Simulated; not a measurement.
Run report: Si4C5, single-point calculation (part 2 of 3)

The same run, continued: Si4C5 (slab, 9 atoms in the cell); DFT PBE, scalar-relativistic, plane waves, PAW, PAW set soft_1, spin-polarised; cutoff 420 eV, 9×6×1 k-mesh, Gaussian smearing of 0.05 eV, collinear spins. The structure derives from an entry of the Crystallography Open Database.

Geometry of the input (Å; fractional positions):
```
3.0967  0.0000  0.0000
0.0000  4.3795  0.0000
0.0000  0.0000  21.6332
Si 0.5000  0.5000  0.1849
C  0.0000  0.2500  0.1849
Si 0.0000  0.0000  0.2565
C  0.5000  0.7500  0.2565
Si 0.5000  0.4971  0.3308
C  0.0000  0.2559  0.3296
Si 0.0000  0.9499  0.3880
C  0.5000  0.7547  0.3991
C  0.5000  0.7547  0.4948
```

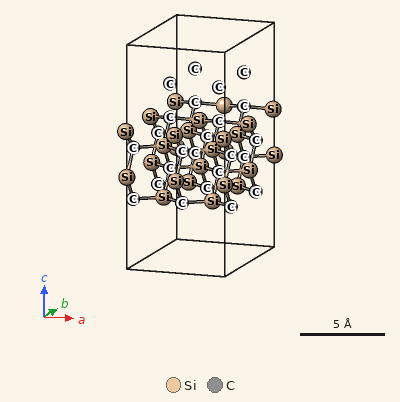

The input geometry (ball-and-stick view of the 2 × 2 repeat of the cell, with the vacuum cut short, seen slightly off an axis). An atom can appear more than once, as a periodic image.

## The program's output, continued
```
SCF iter   1: F=—  HF=-3796.251007 eV  |F-HF|=—  |Δ(HF+E_count)|=         —  Δρ=4.30e-2 (↑4.30e-2 ↓4.17e-2)  dr2=3.10e1  dr2_m=2.19e-1  M=1.331 μB ∫|m|=1.533 μB  β_m=0.30  ethr=3.10e-3  p=-0.000 e·Å  D=-1.06e-7 V/Å  ΔV_dip=0.00 eV  dr2_dipole=8.42e-2  V_vac-E_F(+/−)=6.56/6.56 eV  ⟨swp⟩=10.7  Hψ=8515  notcnv=0  defer=16
efield: sawtooth ramp at fractional position 0.8198 (placed from the atoms, in the widest stretch of the axis that holds none; the zero of the levels goes with the place), width 0.0400; the density the first Hamiltonian is built on has a dipole p = -0.000 e·Å; the dipole correction subtracts the counter field D = -1.06e-7 V/Å, which shifts the + side's vacuum level by +0.00 eV against the − side's; the planar-averaged density in the ramp window peaks in size at 2.1e-7 e/Å³
preconditioner: auto → LDOS  [metal: Δε(μ)=0.009 eV  Ē_g=11.182 eV  σ=0.050 eV  W_gap=0.10  n_scr=30 (ndim 8)  ℏωp=13.0 eV  f_vac=0.536  D(μ)=3.12/eV (n_scr^D=8)]
spin=Collinear: LDOS preconditioning applied to the charge; magnetization (m = ρ↑ − ρ↓) channel mixes plain (no charge-response kernel on spin).
SCF iter   2: F=—  HF=-3790.497090 eV  |F-HF|=—  |Δ(HF+E_count)|=    5.75e0  Δρ=2.41e-2 (↑2.41e-2 ↓2.33e-2)  dr2=9.92e0  dr2_m=1.11e-1  M=1.327 μB ∫|m|=1.583 μB  β_m=0.30  ethr=3.10e-3  p=-0.026 e·Å  D=-1.62e-2 V/Å  ΔV_dip=0.35 eV  dr2_dipole=8.81e-3  V_vac-E_F(+/−)=6.32/5.97 eV  ⟨swp⟩=3.1  Hψ=2692  notcnv=0  defer=131  κ⁻¹=1.0e0(r=1)
SCF iter   3: F=—  HF=-3788.127369 eV  |F-HF|=—  |Δ(HF+E_count)|=    2.37e0  Δρ=8.83e-3 (↑8.26e-3 ↓8.83e-3)  dr2=9.92e-1  dr2_m=5.06e-2  M=1.338 μB ∫|m|=1.610 μB  β_m=0.30  ethr=3.10e-3  p=-0.070 e·Å  D=-4.30e-2 V/Å  ΔV_dip=0.93 eV  dr2_dipole=2.52e-1  V_vac-E_F(+/−)=6.08/5.15 eV  ⟨swp⟩=3.6  Hψ=2634  notcnv=0  defer=149  κ⁻¹=1.3e-2(r=2)
SCF iter   4: F=—  HF=-3788.080249 eV  |F-HF|=—  |Δ(HF+E_count)|=   4.71e-2  Δρ=5.05e-3 (↑4.44e-3 ↓5.05e-3)  dr2=2.76e-1  dr2_m=3.29e-2  M=1.335 μB ∫|m|=1.553 μB  β_m=0.30  ethr=2.76e-3  p=-0.090 e·Å  D=-5.57e-2 V/Å  ΔV_dip=1.20 eV  dr2_dipole=9.09e-2  V_vac-E_F(+/−)=6.11/4.90 eV  ⟨swp⟩=2.0  Hψ=1593  notcnv=0  defer=164  κ⁻¹=4.9e-3(r=3)
SCF iter   5: F=—  HF=-3788.097929 eV  |F-HF|=—  |Δ(HF+E_count)|=   1.77e-2  Δρ=3.14e-3 (↑3.13e-3 ↓3.14e-3)  dr2=1.16e-2  dr2_m=2.45e-2  M=1.309 μB ∫|m|=1.495 μB  β_m=0.30  ethr=7.68e-4  p=-0.108 e·Å  D=-6.69e-2 V/Å  ΔV_dip=1.45 eV  dr2_dipole=4.86e-5  V_vac-E_F(+/−)=6.11/4.66 eV  ⟨swp⟩=3.4  Hψ=1785  notcnv=0  defer=167  κ⁻¹=1.4e-3(r=4)
SCF iter   6: F=—  HF=-3788.112646 eV  |F-HF|=—  |Δ(HF+E_count)|=   1.47e-2  Δρ=2.58e-3 (↑2.58e-3 ↓2.48e-3)  dr2=1.63e-3  dr2_m=1.67e-2  M=1.297 μB ∫|m|=1.469 μB  β_m=0.30  ethr=3.22e-5  p=-0.104 e·Å  D=-6.42e-2 V/Å  ΔV_dip=1.39 eV  dr2_dipole=1.31e-8  V_vac-E_F(+/−)=6.10/4.71 eV  ⟨swp⟩=2.1  Hψ=1837  notcnv=0  defer=167  κ⁻¹=6.6e-5(r=5)
SCF iter   7: F=—  HF=-3788.124666 eV  |F-HF|=—  |Δ(HF+E_count)|=   1.20e-2  Δρ=2.33e-3 (↑2.33e-3 ↓1.99e-3)  dr2=2.38e-3  dr2_m=1.24e-2  M=1.280 μB ∫|m|=1.442 μB  β_m=0.30  ethr=4.52e-6  p=-0.104 e·Å  D=-6.42e-2 V/Å  ΔV_dip=1.39 eV  dr2_dipole=9.81e-4  V_vac-E_F(+/−)=6.09/4.70 eV  ⟨swp⟩=2.2  Hψ=1634  notcnv=0  defer=163  κ⁻¹=1.1e-5(r=6)
SCF iter   8: F=—  HF=-3788.132739 eV  |F-HF|=—  |Δ(HF+E_count)|=   8.07e-3  Δρ=2.25e-3 (↑2.25e-3 ↓1.64e-3)  dr2=7.42e-3  dr2_m=9.93e-3  M=1.257 μB ∫|m|=1.413 μB  β_m=0.30  ethr=4.52e-6  p=-0.104 e·Å  D=-6.39e-2 V/Å  ΔV_dip=1.38 eV  dr2_dipole=3.28e-3  V_vac-E_F(+/−)=6.08/4.70 eV  ⟨swp⟩=2.0  Hψ=1514  notcnv=0  defer=163  κ⁻¹=5.4e-6(r=7)
SCF iter   9: F=—  HF=-3788.139976 eV  |F-HF|=—  |Δ(HF+E_count)|=   7.24e-3  Δρ=2.55e-3 (↑2.55e-3 ↓1.32e-3)  dr2=3.64e-2  dr2_m=9.66e-3  M=1.217 μB ∫|m|=1.373 μB  β_m=0.30  ethr=4.52e-6  p=-0.103 e·Å  D=-6.38e-2 V/Å  ΔV_dip=1.38 eV  dr2_dipole=1.66e-2  V_vac-E_F(+/−)=6.08/4.70 eV  ⟨swp⟩=2.0  Hψ=1544  notcnv=0  defer=163  κ⁻¹=4.6e-7(r=8)
SCF iter  10: F=—  HF=-3788.146717 eV  |F-HF|=—  |Δ(HF+E_count)|=   6.74e-3  Δρ=2.89e-3 (↑2.89e-3 ↓1.06e-3)  dr2=8.45e-2  dr2_m=9.61e-3  M=1.177 μB ∫|m|=1.334 μB  β_m=0.30  ethr=4.52e-6  p=-0.104 e·Å  D=-6.42e-2 V/Å  ΔV_dip=1.39 eV  dr2_dipole=3.92e-2  V_vac-E_F(+/−)=6.08/4.69 eV  ⟨swp⟩=2.1  Hψ=1475  notcnv=0  defer=162  κ⁻¹=6.2e-7(r=8)
SCF iter  11: F=—  HF=-3788.151661 eV  |F-HF|=—  |Δ(HF+E_count)|=   4.94e-3  Δρ=2.77e-3 (↑2.77e-3 ↓9.27e-4)  dr2=8.64e-2  dr2_m=8.39e-3  M=1.147 μB ∫|m|=1.305 μB  β_m=0.30  ethr=4.52e-6  p=-0.104 e·Å  D=-6.39e-2 V/Å  ΔV_dip=1.38 eV  dr2_dipole=3.96e-2  V_vac-E_F(+/−)=6.07/4.69 eV  ⟨swp⟩=2.0  Hψ=1311  notcnv=0  defer=162  κ⁻¹=6.7e-6(r=8)
SCF iter  12: F=—  HF=-3788.155993 eV  |F-HF|=—  |Δ(HF+E_count)|=   4.33e-3  Δρ=2.66e-3 (↑2.66e-3 ↓7.95e-4)  dr2=9.32e-2  dr2_m=7.13e-3  M=1.127 μB ∫|m|=1.282 μB  β_m=0.30  ethr=4.52e-6  p=-0.103 e·Å  D=-6.36e-2 V/Å  ΔV_dip=1.38 eV  dr2_dipole=4.27e-2  V_vac-E_F(+/−)=6.07/4.69 eV  ⟨swp⟩=2.0  Hψ=1280  notcnv=0  defer=162  κ⁻¹=3.1e-6(r=8)
SCF iter  13: F=—  HF=-3788.159724 eV  |F-HF|=—  |Δ(HF+E_count)|=   3.73e-3  Δρ=2.58e-3 (↑2.58e-3 ↓6.31e-4)  dr2=1.06e-1  dr2_m=5.85e-3  M=1.117 μB ∫|m|=1.266 μB  β_m=1.20  ethr=4.52e-6  p=-0.103 e·Å  D=-6.34e-2 V/Å  ΔV_dip=1.37 eV  dr2_dipole=4.88e-2  V_vac-E_F(+/−)=6.06/4.69 eV  ⟨swp⟩=2.0  Hψ=1231  notcnv=0  defer=162
Mixer restart at iter 13: flushing history
spin-set hold released at iteration 13 (site moments contracting): the magnetisation degrees of freedom join the quasi-Newton model from the next iteration; the mixer history was flushed
SCF iter  14: F=—  HF=-3788.170117 eV  |F-HF|=—  |Δ(HF+E_count)|=   1.04e-2  Δρ=2.39e-3 (↑2.39e-3 ↓5.50e-4)  dr2=1.49e-1  dr2_m=3.45e-3  M=1.080 μB ∫|m|=1.217 μB  β_m=0.65  ethr=4.52e-6  p=-0.102 e·Å  D=-6.27e-2 V/Å  ΔV_dip=1.36 eV  dr2_dipole=7.03e-2  V_vac-E_F(+/−)=6.05/4.69 eV  ⟨swp⟩=2.8  Hψ=1961  notcnv=0  defer=162
density mixer auto → msr1: a metal under ldos (density of states about μ 0.80 of a free-electron gas's, 30 screened modes)
SCF iter  15: F=—  HF=-3788.167251 eV  |F-HF|=—  |Δ(HF+E_count)|=   2.87e-3  Δρ=1.68e-3 (↑1.68e-3 ↓7.76e-4)  dr2=5.22e-2  dr2_m=2.80e-3  M=1.097 μB ∫|m|=1.236 μB  β_m=0.82  ethr=4.52e-6  p=-0.100 e·Å  D=-6.14e-2 V/Å  ΔV_dip=1.33 eV  dr2_dipole=2.45e-2  V_vac-E_F(+/−)=6.04/4.71 eV  ⟨swp⟩=2.1  Hψ=1373  notcnv=0  defer=157
SCF iter  16: F=—  HF=-3788.174611 eV  |F-HF|=—  |Δ(HF+E_count)|=   7.36e-3  Δρ=9.03e-4 (↑7.18e-4 ↓9.03e-4)  dr2=6.38e-2  dr2_m=4.76e-4  M=1.111 μB ∫|m|=1.244 μB  β_m=0.79  ethr=4.52e-6  p=-0.096 e·Å  D=-5.90e-2 V/Å  ΔV_dip=1.28 eV  dr2_dipole=3.24e-2  V_vac-E_F(+/−)=6.06/4.79 eV  ⟨swp⟩=3.2  Hψ=2572  notcnv=0  defer=154
SCF iter  17: F=—  HF=-3788.172771 eV  |F-HF|=—  |Δ(HF+E_count)|=   1.84e-3  Δρ=7.82e-4 (↑7.82e-4 ↓3.39e-4)  dr2=5.09e-3  dr2_m=7.70e-4  M=1.111 μB ∫|m|=1.265 μB  β_m=0.82  ethr=4.52e-6  p=-0.096 e·Å  D=-5.89e-2 V/Å  ΔV_dip=1.27 eV  dr2_dipole=2.20e-3  V_vac-E_F(+/−)=6.07/4.79 eV  ⟨swp⟩=2.5  Hψ=1984  notcnv=0  defer=156
SCF iter  18: F=—  HF=-3788.173788 eV  |F-HF|=—  |Δ(HF+E_count)|=   1.02e-3  Δρ=4.45e-4 (↑4.03e-4 ↓4.45e-4)  dr2=4.23e-3  dr2_m=3.64e-4  M=1.111 μB ∫|m|=1.272 μB  β_m=0.73  ethr=4.52e-6  p=-0.092 e·Å  D=-5.66e-2 V/Å  ΔV_dip=1.22 eV  dr2_dipole=1.26e-3  V_vac-E_F(+/−)=6.07/4.84 eV  ⟨swp⟩=3.0  Hψ=2135  notcnv=0  defer=157
SCF iter  19: F=—  HF=-3788.174298 eV  |F-HF|=—  |Δ(HF+E_count)|=   5.10e-4  Δρ=2.41e-4 (↑2.41e-4 ↓2.04e-4)  dr2=1.65e-4  dr2_m=1.02e-4  M=1.111 μB ∫|m|=1.274 μB  β_m=0.79  ethr=4.52e-6  p=-0.092 e·Å  D=-5.67e-2 V/Å  ΔV_dip=1.23 eV  dr2_dipole=1.97e-8  V_vac-E_F(+/−)=6.06/4.84 eV  ⟨swp⟩=2.4  Hψ=1521  notcnv=0  defer=158
SCF iter  20: F=—  HF=-3788.174523 eV  |F-HF|=—  |Δ(HF+E_count)|=   2.25e-4  Δρ=7.67e-5 (↑7.67e-5 ↓7.25e-5)  dr2=3.11e-4  dr2_m=7.37e-6  M=1.111 μB ∫|m|=1.270 μB  β_m=0.76  ethr=4.59e-7  p=-0.092 e·Å  D=-5.70e-2 V/Å  ΔV_dip=1.23 eV  dr2_dipole=1.54e-4  V_vac-E_F(+/−)=6.05/4.82 eV  ⟨swp⟩=3.3  Hψ=2183  notcnv=0  defer=158
SCF iter  21: F=—  HF=-3788.174528 eV  |F-HF|=—  |Δ(HF+E_count)|=   5.22e-6  Δρ=4.61e-5 (↑3.52e-5 ↓4.61e-5)  dr2=6.65e-5  dr2_m=3.26e-6  M=1.111 μB ∫|m|=1.269 μB  β_m=0.83  ethr=4.59e-7  p=-0.093 e·Å  D=-5.71e-2 V/Å  ΔV_dip=1.24 eV  dr2_dipole=3.37e-5  V_vac-E_F(+/−)=6.05/4.82 eV  ⟨swp⟩=1.0  Hψ=981  notcnv=0  defer=158
SCF iter  22: F=—  HF=-3788.174539 eV  |F-HF|=—  |Δ(HF+E_count)|=   1.07e-5  Δρ=1.32e-5 (↑1.31e-5 ↓1.32e-5)  dr2=3.08e-6  dr2_m=1.06e-7  M=1.111 μB ∫|m|=1.268 μB  β_m=0.70  ethr=1.85e-7  p=-0.093 e·Å  D=-5.72e-2 V/Å  ΔV_dip=1.24 eV  dr2_dipole=1.96e-8  V_vac-E_F(+/−)=6.05/4.82 eV  ⟨swp⟩=2.3  Hψ=1511  notcnv=0  defer=160
SCF iter  23: F=—  HF=-3788.174539 eV  |F-HF|=—  |Δ(HF+E_count)|=   1.46e-7  Δρ=1.03e-5 (↑1.03e-5 ↓5.78e-6)  dr2=2.46e-6  dr2_m=1.03e-7  M=1.111 μB ∫|m|=1.268 μB  β_m=0.70  ethr=8.56e-9  p=-0.093 e·Å  D=-5.71e-2 V/Å  ΔV_dip=1.24 eV  dr2_dipole=9.76e-7  V_vac-E_F(+/−)=6.05/4.82 eV  ⟨swp⟩=2.0  Hψ=1652  notcnv=0  defer=160
SCF iter  24: F=—  HF=-3788.174539 eV  |F-HF|=—  |Δ(HF+E_count)|=   5.01e-8  Δρ=5.80e-6 (↑5.80e-6 ↓2.98e-6)  dr2=3.45e-7  dr2_m=4.46e-8  M=1.111 μB ∫|m|=1.268 μB  β_m=0.85  ethr=6.82e-9  p=-0.093 e·Å  D=-5.71e-2 V/Å  ΔV_dip=1.24 eV  dr2_dipole=1.69e-7  V_vac-E_F(+/−)=6.05/4.82 eV  ⟨swp⟩=2.5  Hψ=1477  notcnv=0  defer=160
SCF iter  25: F=—  HF=-3788.174539 eV  |F-HF|=—  |Δ(HF+E_count)|=   1.12e-7  Δρ=3.32e-6 (↑3.32e-6 ↓1.27e-6)  dr2=1.27e-7  dr2_m=1.04e-8  M=1.111 μB ∫|m|=1.269 μB  β_m=0.91  ethr=9.58e-10  p=-0.093 e·Å  D=-5.71e-2 V/Å  ΔV_dip=1.24 eV  dr2_dipole=5.46e-8  V_vac-E_F(+/−)=6.05/4.82 eV  ⟨swp⟩=2.5  Hψ=1690  notcnv=0  defer=160
iter 26 met the thresholds in force, and the SCF goes on: an eigenvalue changes by 1.53 meV, over its tolerance of 0.50 meV (output.eigenvalues, Limitations)
SCF iter  26: F=-3788.174539 eV  HF=-3788.174539 eV  |F-HF|=3.86e-8  |Δ(HF+E_count)|=   1.23e-8  Δρ=9.50e-7 (↑9.50e-7 ↓9.31e-7)  dr2=3.70e-8  dr2_m=6.78e-10  M=1.111 μB ∫|m|=1.269 μB  β_m=0.80  ethr=2.78e-10  p=-0.093 e·Å  D=-5.71e-2 V/Å  ΔV_dip=1.24 eV  dr2_dipole=1.38e-8  V_vac-E_F(+/−)=6.05/4.82 eV  ⟨swp⟩=25.0  Hψ=11736  notcnv=0
iter 27 met the thresholds in force, and the SCF goes on: an eigenvalue changes by 0.85 meV, over its tolerance of 0.50 meV (output.eigenvalues, Limitations)
SCF iter  27: F=-3788.174539 eV  HF=-3788.174539 eV  |F-HF|=8.43e-9  |Δ(HF+E_count)|=   3.29e-9  Δρ=7.73e-7 (↑7.73e-7 ↓6.47e-7)  dr2=1.05e-8  dr2_m=8.92e-10  M=1.111 μB ∫|m|=1.269 μB  β_m=1.00  ethr=1.03e-10  p=-0.093 e·Å  D=-5.71e-2 V/Å  ΔV_dip=1.24 eV  dr2_dipole=3.78e-9  V_vac-E_F(+/−)=6.05/4.82 eV  ⟨swp⟩=8.6  Hψ=7589  notcnv=0
Mixer restart at iter 27: flushing history
SCF iter  28: F=-3788.174515 eV  HF=-3788.174540 eV  |F-HF|=2.41e-5  |Δ(HF+E_count)|=   5.13e-7  Δρ=2.06e-5 (↑2.06e-5 ↓3.92e-6)  dr2=1.66e-5  dr2_m=2.24e-7  M=1.111 μB ∫|m|=1.268 μB  β_m=1.00  ethr=2.91e-11  p=-0.093 e·Å  D=-5.72e-2 V/Å  ΔV_dip=1.24 eV  dr2_dipole=8.27e-6  V_vac-E_F(+/−)=6.05/4.82 eV  ⟨swp⟩=3.3  Hψ=2081  notcnv=0  κ⁻¹=1.0e0(r=1)
SCF iter  29: F=-3788.174539 eV  HF=-3788.174539 eV  |F-HF|=1.62e-7  |Δ(HF+E_count)|=   4.97e-7  Δρ=1.54e-6 (↑1.54e-6 ↓9.23e-7)  dr2=1.34e-7  dr2_m=1.29e-9  M=1.111 μB ∫|m|=1.269 μB  β_m=1.00  ethr=2.91e-11  p=-0.093 e·Å  D=-5.71e-2 V/Å  ΔV_dip=1.24 eV  dr2_dipole=3.60e-8  V_vac-E_F(+/−)=6.05/4.82 eV  ⟨swp⟩=3.6  Hψ=2228  notcnv=0  κ⁻¹=1.0e-3(r=2)
SCF iter  30: F=-3788.174539 eV  HF=-3788.174539 eV  |F-HF|=1.96e-8  |Δ(HF+E_count)|=   1.02e-8  Δρ=8.32e-7 (↑8.32e-7 ↓3.02e-7)  dr2=1.53e-8  dr2_m=5.50e-10  M=1.111 μB ∫|m|=1.269 μB  ethr=2.91e-11  p=-0.093 e·Å  D=-5.71e-2 V/Å  ΔV_dip=1.24 eV  dr2_dipole=5.92e-9  V_vac-E_F(+/−)=6.05/4.82 eV  ⟨swp⟩=10.7  Hψ=7037  notcnv=0
SCF 1 converged in 30 iterations: F = -3788.174539 eV  dr2 = 1.53e-8
  greatest PAW one-centre occupation: 0.773 electrons in one spin orbital (limit 2), on the C atom at site 8 (counted from 0), in its partial waves of l = 0
```

The PBE single point behind this (9 atoms in its input) needed 1.8 min on one thread of Arm Neoverse V1, with a peak memory of 0.56 GiB. Launch command: `dft run input.yaml --threads 1 --pin off --max-ram 3072MiB --backend cpu --events-out ev --progress --plain --runs-dir out`. The host was shared with other jobs. The program was a development build.
